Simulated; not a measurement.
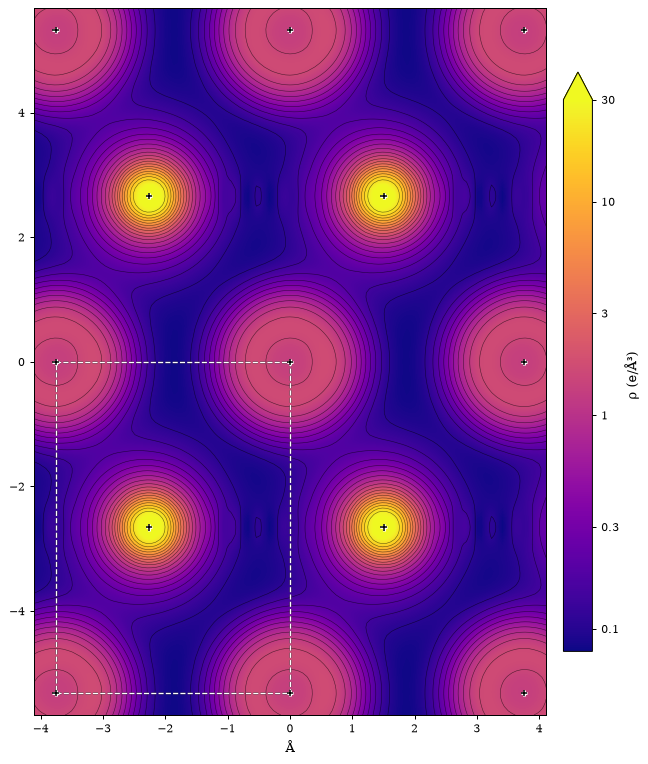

The valence charge density (pseudo) on a plane through atoms (crosses mark nuclei in the plane).

All numbers below come from DFT PBE, scalar-relativistic, plane waves, PAW.

Candidates:
A. YbSe, a = 5.86 Å, b = 5.86 Å, c = 5.86 Å, α = 90.00°, β = 90.00°, γ = 90.00°. Space group Fm-3m; a generated structure, not necessarily the stable one; built by placing these elements on a known structure type; computed without spin polarisation; no Hubbard U on the f states and no spin–orbit coupling.
B. LaZn, a = 3.76 Å, b = 3.76 Å, c = 3.76 Å, α = 90.00°, β = 90.00°, γ = 90.00°. Space group P4mm; a generated structure, not necessarily the stable one; built by placing these elements on a known structure type; changed on purpose from its base cell (mode 6 frozen in at -0.258 Å, equal normal strain along x and y +0.0000); not relaxed (largest force 0.9 eV/Å); computed without spin polarisation.
C. Na (slab), a = 4.20 Å, b = 4.20 Å, c = 18.20 Å, α = 90.00°, β = 90.00°, γ = 90.00°. Computed without spin polarisation.

> Which system is this?

Candidate B: LaZn on the (110) plane of the conventional cell, which holds La and Zn. La–Zn (3.06 Å): ρ at the midpoint is about 0.18 e/Å³.

Wall time of the runs: PBE relaxation (3 atoms), 2.7 s on 4 threads; PBE single point (2 runs, 2 atoms), 4.8 to 12 s each on 2 threads. They ran on Arm Neoverse V1 or Arm Neoverse V2. The times give a sense of scale, and aren't a controlled comparison. The hosts were shared with other jobs. The program was a development build.
